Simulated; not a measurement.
System: ZnSi₃₁ (cell charge −1, with a compensating background) (cell with a defect).

```yaml
crystal:
  lattice:
    - [-5.43383, -5.43383, 5.43383]
    - [5.43383, -5.43383, -5.43383]
    - [5.43383, 5.43383, 5.43383]
  atoms:
    - { symbol: Zn, position: [0.25054, 0.75119, 0.75070] }
    - { symbol: Si, position: [0.99829, 0.75108, 0.99821] }
    - { symbol: Si, position: [0.49802, 0.49869, 0.75055] }
    - { symbol: Si, position: [0.25026, 0.49883, 0.99812] }
    - { symbol: Si, position: [0.00265, 0.50327, 0.25067] }
    - { symbol: Si, position: [0.75049, 0.75118, 0.25066] }
    - { symbol: Si, position: [0.49804, 0.75107, 0.49842] }
    - { symbol: Si, position: [0.99812, 0.99868, 0.75059] }
    - { symbol: Si, position: [0.75053, 0.25119, 0.75069] }
    - { symbol: Si, position: [0.50242, 0.25082, 0.00257] }
    - { symbol: Si, position: [0.25046, 0.25116, 0.25066] }
    - { symbol: Si, position: [0.00269, 0.25136, 0.50284] }
    - { symbol: Si, position: [0.75058, 0.50326, 0.50278] }
    - { symbol: Si, position: [0.74998, 0.00301, 0.00251] }
    - { symbol: Si, position: [0.50258, 0.00324, 0.25055] }
    - { symbol: Si, position: [0.25029, 0.99861, 0.49837] }
    - { symbol: Si, position: [0.25017, 0.75084, 0.50216] }
    - { symbol: Si, position: [0.00206, 0.75107, 0.75049] }
    - { symbol: Si, position: [0.49915, 0.50120, 0.50072] }
    - { symbol: Si, position: [0.25042, 0.50277, 0.75052] }
    - { symbol: Si, position: [0.00048, 0.50120, 0.99933] }
    - { symbol: Si, position: [0.74891, 0.75100, 0.00041] }
    - { symbol: Si, position: [0.50022, 0.75092, 0.24905] }
    - { symbol: Si, position: [0.00053, 0.99994, 0.50078] }
    - { symbol: Si, position: [0.75178, 0.25239, 0.50199] }
    - { symbol: Si, position: [0.50028, 0.24946, 0.75044] }
    - { symbol: Si, position: [0.25029, 0.24960, 0.00045] }
    - { symbol: Si, position: [0.00156, 0.25230, 0.25184] }
    - { symbol: Si, position: [0.75170, 0.50236, 0.25183] }
    - { symbol: Si, position: [0.74886, 0.00097, 0.75054] }
    - { symbol: Si, position: [0.49868, 0.99942, 0.99909] }
    - { symbol: Si, position: [0.25030, 0.00096, 0.24912] }
```

The program warned that a starting moment wasn't kept; spin-polarised, but the moments vanished.

These are results of DFT PBEsol, scalar-relativistic, plane waves, PAW, not measurements.

Q: Predict the valence pseudo-density and electron localisation function between the atoms.

A: Zn–Si (2.34 Å): the density is about 0.48 e/Å³ at the midpoint; the ELF peaks at about 0.90 in the valence shell of Si, 0.8 Å from its nucleus, and is about 0.65 at the midpoint.
Si–Si (2.35 Å): the density is about 0.57 e/Å³ at the midpoint; the ELF peaks at about 0.95 between the atoms.

Q: Does the calculation give a band gap?

A: It has no gap at the Fermi level at this level of theory.

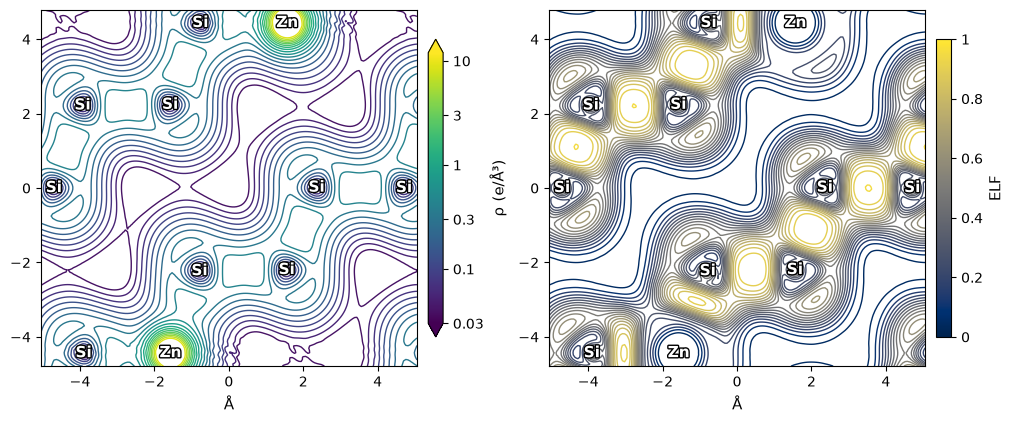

Computed valence pseudo-density and electron localisation function on the (011̄) plane of the calculation cell, in this order. 

Core electrons are frozen (PAW), and the valence fields are smoothed inside the atomic spheres.

Timing: the PBEsol relaxation behind this (32 atoms in its input) took 8.8 min of wall time on 4 threads of Intel Xeon at 2.1 GHz (Emerald Rapids), with a peak memory of 2.5 GiB. Command: `dft run input.yaml --threads 4 --pin off --max-ram 8192MiB --backend cpu --events-out ev --progress --plain --runs-dir out`. The host was shared with other jobs. The program was a development build.
